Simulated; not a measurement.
**W15S32 (charge −2): single-point calculation (part 2 of 2)**

Continued. System: W15S32 (defect cell, 47 atoms in the cell, total charge −2). Method: DFT PBE, scalar-relativistic, plane waves, PAW, spin-polarised; cutoff 420 eV, 1×1×1 k-mesh, Gaussian smearing of 0.05 eV, collinear spins. The structure derives from a Materials Project entry.

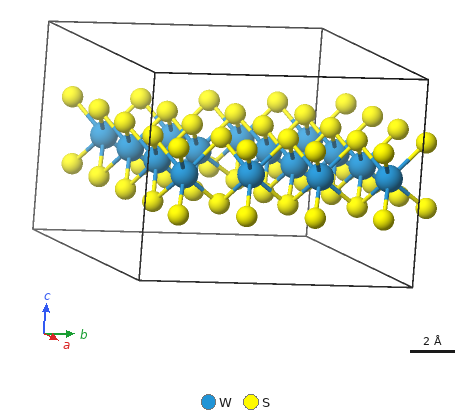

**Figure 1.** The input geometry (ball-and-stick view of the cell of the calculation, with the vacuum cut short, seen slightly off an axis; bonded neighbours outside the cell are drawn too). An atom can appear more than once, as a periodic image.

### Output, continued
```
--- Per-component energies (eV) ---
  E_band       = -6655.820421
  E_kinetic    = 10212.442090
  E_local      = -185785.211803  (includes V_loc(G=0)·N_el)
  E_nonlocal   = 919.163345
  E_hartree    = 88221.480971
  E_xc         = -7133.570159
  E_vxc        = -6408.621994  (∫ρ·V_xc dr)
  E_paw        = -147647.975296  (= ΣΔE_a)
  E_vpaw       = -2036.549840  (= ΣTr[D̂ρ^β])
  E_aug_tail   = -0.000894  (compensation charges beyond the density's cutoff)
  E_ewald      = 56544.177137
  E_smearing   = -0.000120  (= −TS)
  E_closure    = 0.000000  (closes the sum)
  E_deformation_potential = -12.349800  (in the stress; not in F)
  Σ components = -184669.494731   (vs F -184669.494731, Δ=0.00e0)
--- Forces (eV/Å), atoms counted from 1 ---
  atom   1  W      0.00681596    -0.07411921     0.53579680
  atom   2  W     -0.00256483    -0.07712511    -0.51864364
  atom   3  W      0.16299259     0.09292272    -0.00225958
  atom   4  W      0.10755740    -0.06255592     0.00269434
  atom   5  W      0.00011062    -0.18265839    -0.00077644
  atom   6  W     -0.00294148     0.00084573    -0.00038680
  atom   7  W     -0.06469312     0.03977149     0.53071413
  atom   8  W     -0.06932740     0.03624964    -0.53143892
  atom   9  W      0.00169836     0.00029428     0.00343946
  atom  10  W     -0.15794294     0.09576035     0.00206556
  atom  11  W      0.06505863     0.02847006    -0.53548502
  atom  12  W     -0.00028985     0.12630307    -0.00215475
  atom  13  W     -0.10876844    -0.06182901     0.00039671
  atom  14  W      0.07343374     0.03428038     0.51960368
  atom  15  W     -0.00104960    -0.00522836    -0.00196424
  atom  16  S      0.01937697    -0.02664281    -0.00352307
  atom  17  S      0.00950491    -0.02124358     0.02756208
  atom  18  S      0.02259258    -0.04250679    -0.03223945
  atom  19  S     -0.00002217    -0.00244575     0.05171975
  atom  20  S      0.02922072     0.04304283    -0.02962389
  atom  21  S      0.01416121     0.03552578    -0.00588089
  atom  22  S     -0.07940898     0.01898681     0.12179302
  atom  23  S      0.05645486     0.06261704     0.11864090
  atom  24  S      0.01100613     0.01781043     0.02581740
  atom  25  S     -0.02293452     0.00283014     0.02971658
  atom  26  S     -0.03595771    -0.00275485    -0.00474996
  atom  27  S      0.24750415     0.31250852     0.13189578
  atom  28  S      0.02340451    -0.07996837     0.12114700
  atom  29  S      0.14485407    -0.36939324     0.12793462
  atom  30  S     -0.39776449     0.06289775     0.11790792
  atom  31  S     -0.05071166    -0.00168608    -0.03264945
  atom  32  S     -0.14949138    -0.37044577    -0.13157487
  atom  33  S     -0.01829771     0.03468473     0.00661618
  atom  34  S      0.39691839     0.06362937    -0.12089703
  atom  35  S     -0.02032267    -0.04876521     0.03108529
  atom  36  S      0.00020399    -0.00134145    -0.05168938
  atom  37  S     -0.05738806     0.06181247    -0.12048502
  atom  38  S     -0.01703888    -0.03092196    -0.00252422
  atom  39  S     -0.02131504    -0.07990746    -0.12018036
  atom  40  S     -0.02553542     0.04488990     0.03296568
  atom  41  S     -0.01309207     0.01746700    -0.02885705
  atom  42  S      0.02308631     0.00113735    -0.02975728
  atom  43  S      0.03232491    -0.00661371     0.00770321
  atom  44  S      0.08044607     0.01786008    -0.11919471
  atom  45  S      0.04883656     0.00043934     0.03092384
  atom  46  S     -0.25390032     0.31645211    -0.12648498
  atom  47  S     -0.00679887    -0.02133615    -0.02471873
  max |Σ_I F_I| component: 6.06e-6 eV/Å
--- Band table (eV) ---
  k-point 0 ↑: bands = ["-72.7499", "-72.7454", "-72.7440", "-72.7438", "-72.7384", "-72.7379", "-72.6810", "-72.6806", "-72.6801", "-72.6725", "-72.6719", "-72.6714", "-72.6664", "-72.6657", "-72.6650", "-37.1926", "-37.1861", "-37.1861", "-37.1365", "-37.1288", "-37.1286", "-37.1216", "-37.0773", "-37.0771", "-37.0303", "-37.0303", "-37.0290", "-37.0256", "-37.0190", "-37.0188", "-37.0136", "-37.0036", "-37.0010", "-36.9980", "-36.9977", "-36.9813", "-36.9811", "-36.9808", "-36.9808", "-36.9654",
      "-36.9546", "-36.9396", "-36.9392", "-36.9387", "-36.9279", "-36.9273", "-36.9259", "-36.9186", "-36.9184", "-36.9099", "-36.9094", "-36.9073", "-36.9071", "-36.9067", "-36.8875", "-36.8870", "-36.8868", "-36.8176", "-36.8175", "-36.8093", "-13.4945", "-12.7057", "-12.6705", "-12.6703", "-12.5145", "-12.5142", "-12.0554", "-11.9401", "-11.6877", "-11.6405", "-11.6404", "-11.5360", "-11.5358", "-11.5079", "-11.5075", "-11.4999", "-11.4826", "-11.4742", "-11.4737", "-11.3279",
      "-11.2514", "-11.2509", "-11.2083", "-11.1824", "-11.1508", "-11.1500", "-10.7348", "-10.5985", "-10.5970", "-10.5116", "-10.1611", "-10.1604", "-5.1907", "-5.1902", "-5.1740", "-5.0911", "-4.4933", "-4.4928", "-4.4156", "-4.3931", "-4.3921", "-4.3687", "-4.2906", "-4.2903", "-4.0724", "-4.0722", "-4.0675", "-4.0564", "-4.0562", "-4.0350", "-4.0111", "-3.9615", "-3.9609", "-3.8142", "-3.8087", "-3.4953", "-3.4937", "-3.3132", "-3.2614", "-3.2609",
      "-3.1670", "-3.1668", "-3.1203", "-3.0409", "-3.0406", "-3.0057", "-2.9559", "-2.9555", "-2.8516", "-2.6732", "-2.6414", "-2.6412", "-2.5746", "-2.5685", "-2.5681", "-2.3798", "-2.3790", "-2.3175", "-2.3170", "-2.2966", "-2.2657", "-2.2644", "-2.1194", "-2.0451", "-2.0446", "-2.0406", "-1.8844", "-1.8769", "-1.8767", "-1.8132", "-1.8120", "-1.7997", "-1.5905", "-1.4914", "-1.4408", "-1.4397", "-1.3885", "-1.3882", "-1.3263", "-1.0225",
      "-1.0223", "-0.9960", "-0.9768", "-0.8330", "-0.8285", "-0.8278", "-0.7725", "-0.7721", "-0.7110", "-0.7106", "-0.7072", "-0.6752", "-0.6297", "-0.5332", "-0.5327", "-0.5204", "-0.3945", "-0.3930", "-0.2690", "-0.2673", "-0.1928", "-0.1921", "0.1399", "0.1412", "0.1459", "0.2659", "0.3117", "0.3120", "0.3282", "0.4281", "0.4326", "0.4343", "0.5301", "0.5308", "0.6039", "0.6183", "0.6185", "0.8507", "0.9883", "1.4416",
      "1.4427", "1.9212", "1.9220", "2.2880", "3.4245", "3.4249", "3.4283", "3.4877", "3.5092", "3.5094", "3.5239", "3.6511", "3.6515", "3.6839", "3.6846", "3.7777", "3.8616", "3.9037", "3.9052", "3.9668", "3.9682", "4.0508", "4.1444", "4.1447", "4.2334", "4.2335", "4.2732", "4.2740", "4.2766", "4.3737", "4.3839", "4.3843", "4.4502", "4.4513", "4.5030", "4.5217", "4.5314", "4.5327", "4.5348", "4.5538",
      "4.5921", "4.5924", "4.5987", "4.6672", "4.7244", "4.7250", "4.9354", "4.9361", "5.1566", "5.2109"]
  k-point 0 ↓: bands = ["-72.7517", "-72.7459", "-72.7457", "-72.7382", "-72.7311", "-72.7307", "-72.6791", "-72.6787", "-72.6781", "-72.5973", "-72.5962", "-72.5951", "-72.5909", "-72.5897", "-72.5887", "-37.1743", "-37.1742", "-37.1635", "-37.1275", "-37.1010", "-37.1010", "-37.0915", "-37.0255", "-37.0251", "-37.0133", "-37.0110", "-37.0107", "-37.0091", "-37.0041", "-37.0040", "-36.9845", "-36.9843", "-36.9822", "-36.9820", "-36.9801", "-36.9798", "-36.9396", "-36.9362", "-36.9359", "-36.9318",
      "-36.9075", "-36.9046", "-36.9042", "-36.9007", "-36.9005", "-36.8728", "-36.8594", "-36.8593", "-36.8322", "-36.8274", "-36.8265", "-36.8157", "-36.8109", "-36.8101", "-36.8051", "-36.8046", "-36.8030", "-36.7616", "-36.7614", "-36.7512", "-13.4837", "-12.7017", "-12.6616", "-12.6615", "-12.4960", "-12.4958", "-12.0306", "-11.9345", "-11.6839", "-11.6346", "-11.6345", "-11.5295", "-11.5294", "-11.4982", "-11.4978", "-11.4946", "-11.4724", "-11.4653", "-11.4648", "-11.3188",
      "-11.2470", "-11.2465", "-11.1991", "-11.1765", "-11.1406", "-11.1397", "-10.6724", "-10.5273", "-10.5271", "-10.4386", "-10.0860", "-10.0837", "-5.1716", "-5.1710", "-5.1628", "-5.0690", "-4.4783", "-4.4779", "-4.3819", "-4.3606", "-4.3597", "-4.3560", "-4.2634", "-4.2632", "-4.0622", "-4.0618", "-4.0615", "-4.0329", "-4.0327", "-4.0243", "-3.9815", "-3.9476", "-3.9470", "-3.7997", "-3.7863", "-3.4675", "-3.4661", "-3.2960", "-3.2385", "-3.2380",
      "-3.1389", "-3.1388", "-3.0763", "-3.0134", "-3.0131", "-2.9694", "-2.9288", "-2.9284", "-2.8146", "-2.6592", "-2.6260", "-2.6258", "-2.5611", "-2.5581", "-2.5577", "-2.3504", "-2.3500", "-2.2925", "-2.2922", "-2.2823", "-2.2453", "-2.2442", "-2.0905", "-2.0251", "-2.0244", "-2.0098", "-1.8605", "-1.8601", "-1.7766", "-1.7604", "-1.7499", "-1.7485", "-1.5418", "-1.4659", "-1.4150", "-1.4140", "-1.3641", "-1.3638", "-1.2948", "-1.0100",
      "-1.0098", "-0.9856", "-0.9707", "-0.8173", "-0.8166", "-0.8074", "-0.7557", "-0.7552", "-0.6777", "-0.6774", "-0.6759", "-0.6513", "-0.6158", "-0.5118", "-0.5115", "-0.5087", "-0.3744", "-0.3726", "-0.2317", "-0.2296", "-0.1453", "-0.1447", "0.1683", "0.1927", "0.1938", "0.2894", "0.3348", "0.3352", "0.3470", "0.4803", "0.4816", "0.5291", "0.6098", "0.6109", "0.6207", "0.6459", "0.6460", "0.9120", "1.0226", "1.5755",
      "1.5764", "2.1689", "2.1704", "2.5011", "3.4488", "3.4506", "3.4510", "3.5318", "3.5319", "3.5337", "3.6806", "3.6807", "3.6842", "3.7108", "3.7112", "3.8188", "3.9222", "3.9750", "3.9764", "4.0049", "4.0063", "4.1244", "4.1581", "4.1583", "4.2532", "4.2534", "4.2936", "4.2944", "4.3190", "4.3924", "4.4350", "4.4357", "4.5237", "4.5313", "4.5508", "4.5569", "4.5589", "4.5775", "4.5790", "4.5864",
      "4.6075", "4.6501", "4.6502", "4.6941", "4.7552", "4.7557", "4.9465", "4.9471", "5.1674", "5.2328"]
--- Löwdin populations: 47 sites ---
  site symbol       q [e]    m [muB]
     0      W     13.4738     0.2045
     1      W     13.4742     0.2050
     2      W     13.5603     0.0067
     3      W     13.5442     0.0182
     4      W     13.5603     0.0066
     5      W     13.5459    -0.0055
     6      W     13.4737     0.2064
     7      W     13.4741     0.2072
     8      W     13.5458    -0.0055
     9      W     13.5602     0.0067
    10      W     13.4736     0.2051
    11      W     13.5440     0.0185
    12      W     13.5441     0.0183
    13      W     13.4742     0.2070
    14      W     13.5457    -0.0055
    15      S      6.1658     0.0082
    16      S      6.1620     0.0037
    17      S      6.1337     0.0092
    18      S      6.1511    -0.0013
    19      S      6.1336     0.0092
    20      S      6.1652     0.0083
    21      S      6.1538     0.0016
    22      S      6.1532     0.0017
    23      S      6.1619     0.0039
    24      S      6.1621     0.0037
    25      S      6.1659     0.0082
    26      S      6.2613     0.0841
    27      S      6.1538     0.0016
    28      S      6.2592     0.0869
    29      S      6.2604     0.0877
    30      S      6.1336     0.0091
    31      S      6.2601     0.0854
    32      S      6.1656     0.0083
    33      S      6.2594     0.0886
    34      S      6.1337     0.0092
    35      S      6.1511    -0.0013
    36      S      6.1535     0.0017
    37      S      6.1658     0.0083
    38      S      6.1534     0.0016
    39      S      6.1336     0.0092
    40      S      6.1621     0.0038
    41      S      6.1619     0.0037
    42      S      6.1657     0.0082
    43      S      6.1537     0.0016
    44      S      6.1337     0.0091
    45      S      6.2616     0.0851
    46      S      6.1618     0.0038
  spilling = 0.009041 (of n_electrons = 404.000000)
--- Bader charges: 47 sites ---
  site symbol  charge [e]  shift [e]    m [muB]
     0      W      1.4485     0.0047     0.1828
     1      W      1.4480     0.0048     0.1833
     2      W      1.3483     0.0048     0.0054
     3      W      1.3506     0.0049     0.0172
     4      W      1.3482     0.0048     0.0054
     5      W      1.3487     0.0046    -0.0049
     6      W      1.4486     0.0048     0.1844
     7      W      1.4481     0.0048     0.1852
     8      W      1.3488     0.0046    -0.0049
     9      W      1.3484     0.0048     0.0055
    10      W      1.4489     0.0048     0.1833
    11      W      1.3506     0.0049     0.0175
    12      W      1.3506     0.0049     0.0173
    13      W      1.4476     0.0048     0.1850
    14      W      1.3488     0.0046    -0.0049
    15      S     -0.7342     0.0022     0.0210
    16      S     -0.7344     0.0024     0.0037
    17      S     -0.7191     0.0025     0.0114
    18      S     -0.7218     0.0025     0.0003
    19      S     -0.7189     0.0025     0.0114
    20      S     -0.7341     0.0022     0.0212
    21      S     -0.7208     0.0023     0.0094
    22      S     -0.7205     0.0023     0.0094
    23      S     -0.7344     0.0024     0.0039
    24      S     -0.7344     0.0024     0.0037
    25      S     -0.7343     0.0022     0.0210
    26      S     -0.6573     0.0017     0.0925
    27      S     -0.7208     0.0023     0.0093
    28      S     -0.6558     0.0017     0.0953
    29      S     -0.6565     0.0017     0.0957
    30      S     -0.7190     0.0025     0.0114
    31      S     -0.6564     0.0017     0.0938
    32      S     -0.7343     0.0022     0.0211
    33      S     -0.6558     0.0017     0.0966
    34      S     -0.7191     0.0025     0.0114
    35      S     -0.7218     0.0025     0.0003
    36      S     -0.7207     0.0023     0.0095
    37      S     -0.7342     0.0022     0.0211
    38      S     -0.7206     0.0023     0.0094
    39      S     -0.7190     0.0025     0.0114
    40      S     -0.7344     0.0024     0.0038
    41      S     -0.7343     0.0024     0.0037
    42      S     -0.7342     0.0022     0.0210
    43      S     -0.7208     0.0023     0.0094
    44      S     -0.7190     0.0025     0.0114
    45      S     -0.6573     0.0017     0.0933
    46      S     -0.7343     0.0024     0.0038
  estimated error of the sums over rays = 5.2e-4 e
```

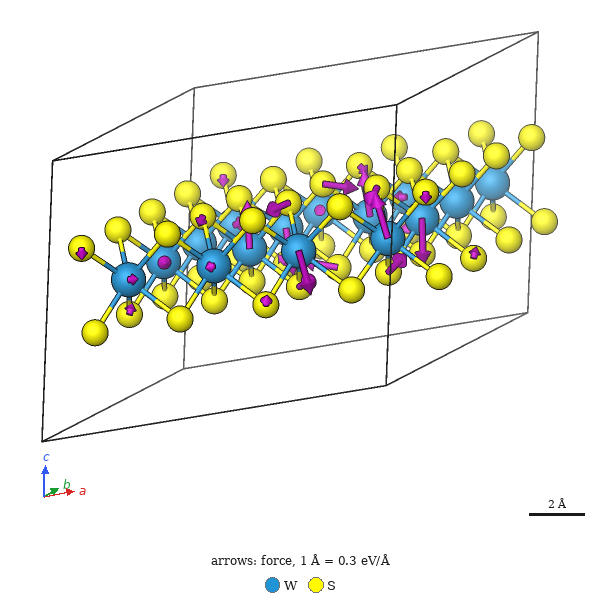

**Figure 2.** Forces on the atoms as pink arrows (ball-and-stick view of the cell of the calculation, with the vacuum cut short, seen slightly off an axis; bonded neighbours outside the cell are drawn too); the smallest are left out. The largest act on W1, W7, W8, W11 (0.54 eV/Å); W2, W14 (0.53 eV/Å); S27, S30, S32, S34, S46 (0.42 eV/Å); S29 (0.42 eV/Å), among others. Atoms are counted from 1 in the order of the input and aren't labelled in the picture. 

Run time: the run behind this (47 atoms in its input) took 3.6 min of wall time on 4 threads of Arm Neoverse V2, with a peak memory of 3.6 GiB. Command: `dft run input.yaml --threads 4 --pin off --max-ram 10240MiB --backend cpu --events-out ev --progress --plain --runs-dir out`. The host was shared, so the time is rough. The program was a development build.
